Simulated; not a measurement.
System: SiO₂, space group P4_32_12 (No. 96).

Input of the run:
```
crystal:
  lattice:
    - [4.9432770552, 0.0, 0.0]
    - [0.0, 4.9432770552, 0.0]
    - [0.0, 0.0, 6.86838846]
  atoms:
    - { symbol: Si, position: [0.8044407748, 0.8044407748, 0.5] }
    - { symbol: Si, position: [0.6955592252, 0.3044407748, 0.25] }
    - { symbol: Si, position: [0.1955592252, 0.1955592252, 0.0] }
    - { symbol: Si, position: [0.3044407748, 0.6955592252, 0.75] }
    - { symbol: O, position: [0.2627190551, 0.3865513349, 0.8166102386] }
    - { symbol: O, position: [0.1134486651, 0.7627190551, 0.5666102386] }
    - { symbol: O, position: [0.7372809449, 0.6134486651, 0.3166102386] }
    - { symbol: O, position: [0.8865513349, 0.2372809449, 0.0666102386] }
    - { symbol: O, position: [0.7627190551, 0.1134486651, 0.4333897614] }
    - { symbol: O, position: [0.6134486651, 0.7372809449, 0.6833897614] }
    - { symbol: O, position: [0.2372809449, 0.8865513349, 0.9333897614] }
    - { symbol: O, position: [0.3865513349, 0.2627190551, 0.1833897614] }
basis:
  ecutwfc: 420
kpoints:
  mp_grid: { grid: [6, 6, 4] }
hamiltonian:
  xc: lda
scf:
  occupations: { method: fixed }
output:
  forces: true
  stress: true
  eigenvalues: true
  polarization: {}
elastic:
  mode: clamped_ion
  stencil: two_point
```

Launched with:
```bash
dft run input.yaml --threads 4 --pin off --max-ram 12288MiB --backend cpu --events-out ev --progress --plain --runs-dir out
```

Calculation: proper piezoelectric stress tensor of an insulator from Berry phases at small strains, Voigt columns xx yy zz yz xz xy, Cartesian axes of the cell vectors; plane waves with PAW datasets, Γ-centred k mesh. Level: LDA, no spin polarisation.

wave cutoff 420 eV; k mesh 6×6×4; occupations fixed; pressure 0 GPa; ions clamped; strain amplitude 0.002.

What does the calculation give for the piezoelectric tensor e in Voigt notation?

The largest components, equal in size at 0.026 C/m², are e14 and e25. Two components exceed 1 % of the largest: e14 = −0.026, e25 = 0.026 C/m².

```csv
,xx,yy,zz,yz,xz,xy
x,0.000,0.000,0.000,-0.026,0.000,0.000
y,0.000,0.000,0.000,0.000,0.026,0.000
z,0.000,0.000,0.000,0.000,0.000,0.000
```

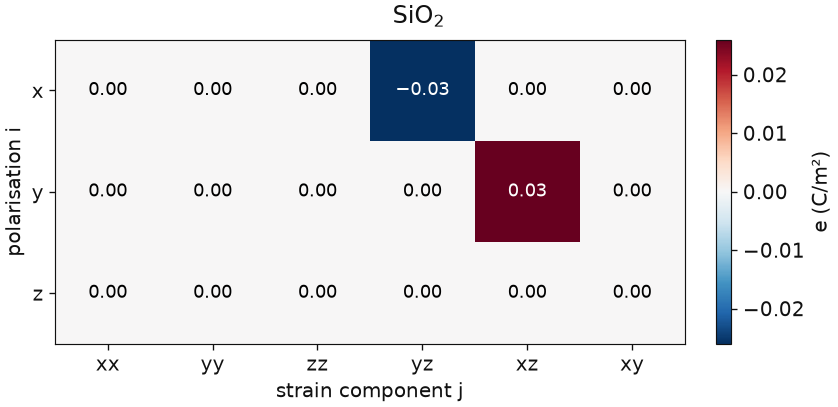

Timing: the LDA elastic-constant run behind this (12 atoms in its input) took 69 s (wall time) on 4 threads of Intel Xeon 6975P-C (Granite Rapids), with a peak memory of 0.8 GiB. The host was shared, so the time is rough. The program was a development build.
